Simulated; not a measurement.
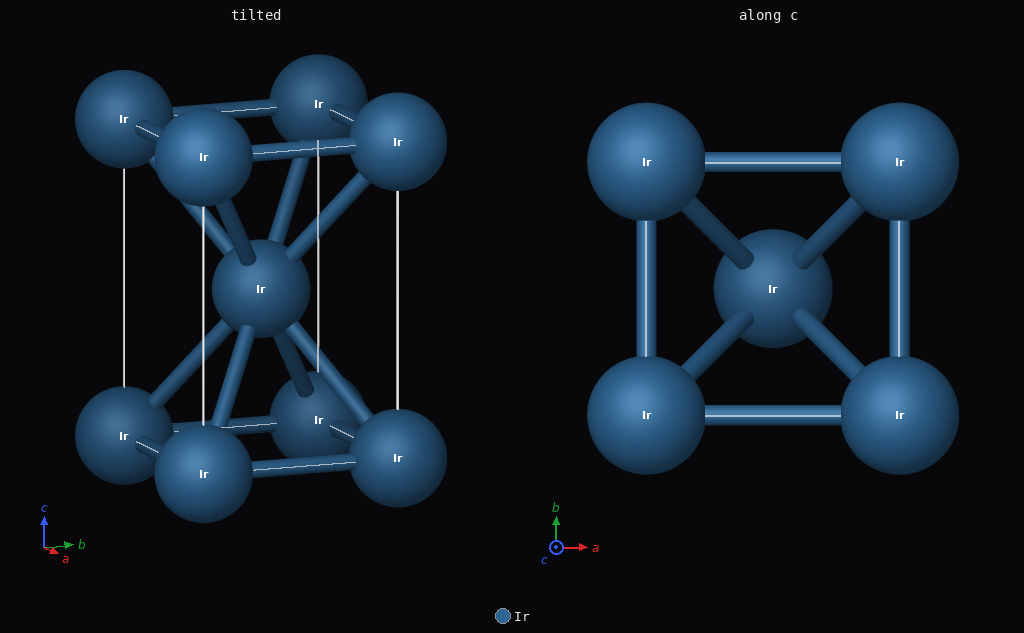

Crystal structure, ball-and-stick style, seen slightly off an axis and along the c axis. One conventional unit cell is framed, with atoms on its boundary repeated.

How many atoms count towards one cell?

2 (iridium), counting shared atoms by their share.

Which of the Bravais lattices applies?

Body-centred tetragonal.

What space-group symmetry does the structure have?

I4/mmm (No. 139), with Ir on 2a.

The structure was taken from a structure as deposited in the Crystallography Open Database. The cell was then strained or its atoms displaced on purpose. It was run through an electronic-structure code as a DFT input.

At this level of theory the run's own cell isn't at rest (compressed, at 110 GPa), so its distances can differ from those at equilibrium, the more so the softer the solid.

Cost: the PBE single point behind this took 14 s of wall time on one thread of Intel Xeon at 2.5 GHz (Skylake/Cascade Lake), with a peak memory of 0.43 GiB. The host was shared, and the program was a development build.
